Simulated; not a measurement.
# Energy of W₃O along a strain of the cell

System: W₃O (P4₂/mmc, 8 atoms in the cell).
Method: DFT PBEsol, scalar-relativistic, plane waves, PAW, no spin polarisation.

The 5 runs differ only in the geometry, by a strain of the cell at fixed fractional positions. Against run 3, the strain is εxx = η and εyy = η. The structure derives from a Materials Project entry.

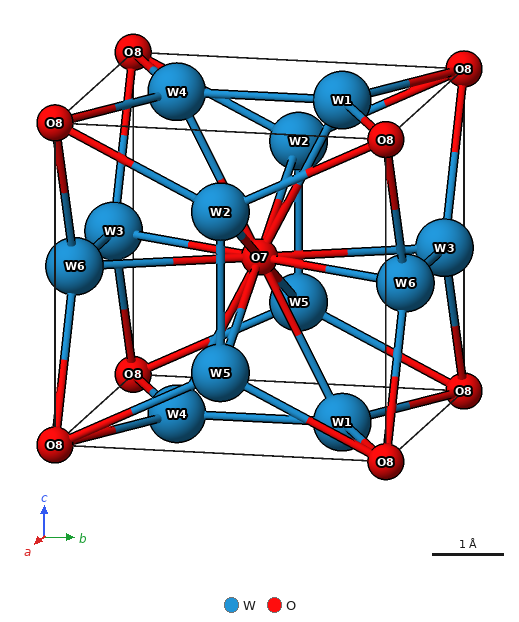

Figure 1. The structure of run 3 (ball-and-stick view of the cell of the calculation, seen slightly off an axis; atoms are numbered from 1 in the order of the input). An atom can appear more than once, as a periodic image.

## Input of run 3
```yaml
crystal:
  lattice:
    - [4.831349666, 0.0, 0.0]
    - [0.0, 4.831349666, 0.0]
    - [0.0, 0.0, 4.686409176]
  atoms:
    - { symbol: W, position: [0.5, 0.75, 0.0] }
    - { symbol: W, position: [0.0, 0.5, 0.75] }
    - { symbol: W, position: [0.25, 0.0, 0.5] }
    - { symbol: W, position: [0.5, 0.25, 0.0] }
    - { symbol: W, position: [0.0, 0.5, 0.25] }
    - { symbol: W, position: [0.75, 0.0, 0.5] }
    - { symbol: O, position: [0.5, 0.5, 0.5] }
    - { symbol: O, position: [0.0, 0.0, 0.0] }
basis:
  ecutwfc: 420
kpoints:
  mp_grid: { grid: [8, 8, 8] }
hamiltonian:
  xc: pbesol
scf:
  occupations: { method: gaussian, width: 0.15 }
output:
  forces: true
  stress: true
  eigenvalues: true
```

Command:
```bash
dft run input.yaml --threads 2 --pin off --max-ram 5120MiB --backend cpu --events-out ev --progress --plain --runs-dir out
```

Run 4 differs from it as follows:
```diff
-    - [4.831349666, 0.0, 0.0]
-    - [0.0, 4.831349666, 0.0]
+    - [4.903819911, 0.0, 0.0]
+    - [0.0, 4.903819911, 0.0]
```

## Results, with one run withheld

```tsv
run	strain parameter η (%)	free energy per atom, from the lowest run given (meV)	pressure (GPa)
1	−3.0000	86.48	27.99
2	−1.5000	30.36	17.66
3	0.0000	0.00	8.44
4	1.5000	?	?
5	3.0000	7.19	−6.74
```

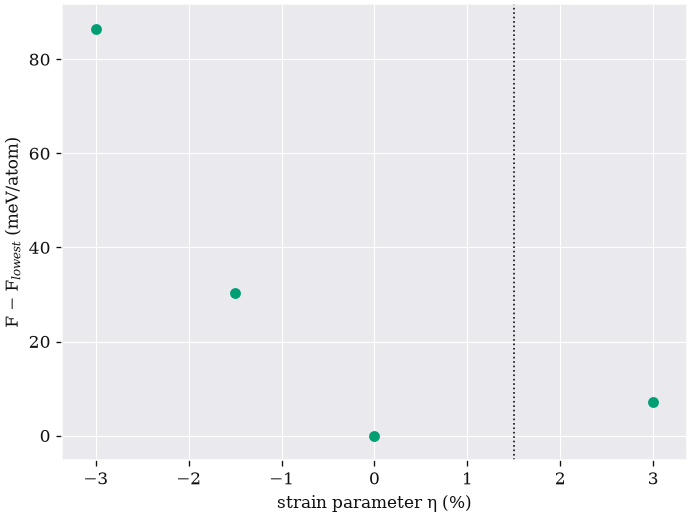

Figure 2. Free energy per atom of the runs given; the dotted line marks run 4.

Fit the runs given and predict run 4.

A quadratic polynomial in the coordinate, fitted to the 4 runs given, misses them by at most 0.68 meV per atom. With x = η + 0.3750, it reads F = 5.1617 − 17.097 x + 5.2512 x² (meV per atom). At run 4 it gives −8.43 meV per atom, and the run itself gives −6.88. The fit has its minimum at η = 1.2529 %.

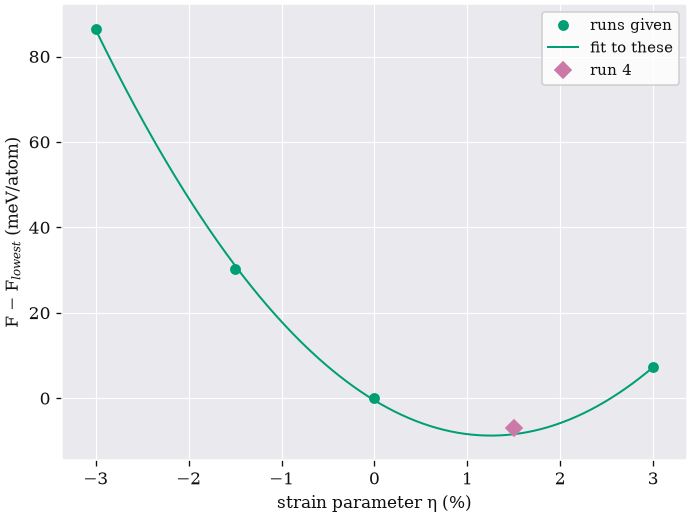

Figure 3. The fit and the withheld run.

## Output, shortened to warnings, some set-up lines, iterations and results (run 4)
```
Basis set: ecut = 420 eV, 2187 PW (Γ), exchange–correlation on 72×72×64 points (8 copies of the dense FFT grid, shifted against one another)
Symmetry: 16 space group operations
k-points: 75 of 512
Initial density: superposition of atomic densities (neutral atoms: chi_scale 0, normalization atom), corrected by the library's trained network
[...]
SCF iter   1: F=—  HF=-62649.408016 eV  |F-HF|=—  |Δ(HF+E_count)|=         —  Δρ=2.90e-2  dr2=8.53e-1  ethr=1.77e-3  ⟨swp⟩=4.6  Hψ=16113  notcnv=0
SCF iter   2: F=—  HF=-62649.287854 eV  |F-HF|=—  |Δ(HF+E_count)|=   1.20e-1  Δρ=1.26e-2  dr2=1.69e-1  ethr=8.88e-4  ⟨swp⟩=2.0  Hψ=5345  notcnv=0  defer=20
SCF iter   3: F=—  HF=-62649.257056 eV  |F-HF|=—  |Δ(HF+E_count)|=   3.08e-2  Δρ=1.80e-3  dr2=2.21e-3  ethr=1.76e-4  ⟨swp⟩=2.0  Hψ=5775  notcnv=0  defer=20
SCF iter   4: F=—  HF=-62649.256739 eV  |F-HF|=—  |Δ(HF+E_count)|=   3.17e-4  Δρ=1.66e-4  dr2=2.50e-5  ethr=2.30e-6  ⟨swp⟩=2.3  Hψ=5891  notcnv=0  defer=20
SCF iter   5: F=—  HF=-62649.256649 eV  |F-HF|=—  |Δ(HF+E_count)|=   8.98e-5  Δρ=4.09e-5  dr2=2.26e-6  ethr=2.61e-8  ⟨swp⟩=2.4  Hψ=6712  notcnv=0  defer=70
SCF iter   6: F=—  HF=-62649.256649 eV  |F-HF|=—  |Δ(HF+E_count)|=   5.43e-7  Δρ=7.43e-6  dr2=1.04e-7  ethr=2.36e-9  ⟨swp⟩=2.0  Hψ=5742  notcnv=0  defer=76
SCF iter   7: F=-62649.256649 eV  HF=-62649.256649 eV  |F-HF|=6.77e-10  |Δ(HF+E_count)|=   1.70e-8  Δρ=1.24e-6  dr2=1.73e-9  ethr=1.04e-10  ⟨swp⟩=9.3  Hψ=15793  notcnv=0
SCF 1 converged in 7 iterations: F = -62649.256649 eV  dr2 = 1.73e-9
SCF converged after 7 iterations
Free energy (F): -62649.256649 eV
Harris-Foulkes:  -62649.256649 eV  (|F-HF|=6.77e-10)
Internal energy: -62649.174445 eV  (E = F + TS)
E sigma→0 (E₀):  -62649.215547 eV
Entropy (-TS):   -0.082204 eV (-10.275 meV/atom)
Fermi energy:    19.939506 eV
--- Per-component energies (eV) ---
  E_band       = -582.123458
  E_kinetic    = 3044.380181
  E_local      = -4404.019221  (includes V_loc(G=0)·N_el)
  E_nonlocal   = 126.391305
  E_hartree    = 1548.285567
  E_xc         = -1732.402217
  E_vxc        = -1613.049679  (∫ρ·V_xc dr)
  E_paw        = -50919.830534  (= ΣΔE_a)
  E_vpaw       = -832.402118  (= ΣTr[D̂ρ^β])
  E_aug_tail   = 0.004006  (compensation charges beyond the density's cutoff)
  E_ewald      = -10313.384862
  E_core_change = 1.401329  (= ΣΔE_core)
  E_smearing   = -0.082204  (= −TS)
  E_closure    = -0.000000  (closes the sum)
  Σ components = -62649.256649   (vs F -62649.256649, Δ=0.00e0)
--- Forces (eV/Å), atoms counted from 1 ---
  atom   1  W      0.00000000     0.35433836     0.00000000
  atom   2  W      0.00000000     0.00000000     0.00000000
  atom   3  W      0.35433836     0.00000000     0.00000000
  atom   4  W      0.00000000    -0.35433836     0.00000000
  atom   5  W      0.00000000     0.00000000     0.00000000
  atom   6  W     -0.35433836     0.00000000     0.00000000
  atom   7  O     -0.00000000     0.00000000     0.00000000
  atom   8  O      0.00000000    -0.00000000     0.00000000
  max |Σ_I F_I| component: 5.55e-17 eV/Å
--- Stress (GPa, compression-positive) ---
       -1.537387       0.000000       0.000000
        0.000000      -1.537387       0.000000
        0.000000       0.000000       4.062666
  P = ⅓ Tr σ = 0.3293 GPa (3.293 kbar)
```

Notes: Spin–orbit coupling is left out, which matters for W.

Timing: 5 timed runs behind this (PBEsol single point; inputs of 8 atoms) took 5.1 to 11 s of wall time each (median 11 s), on 2 threads of Intel Xeon at 2.7 GHz. The hosts were shared with other jobs. The program was a development build.
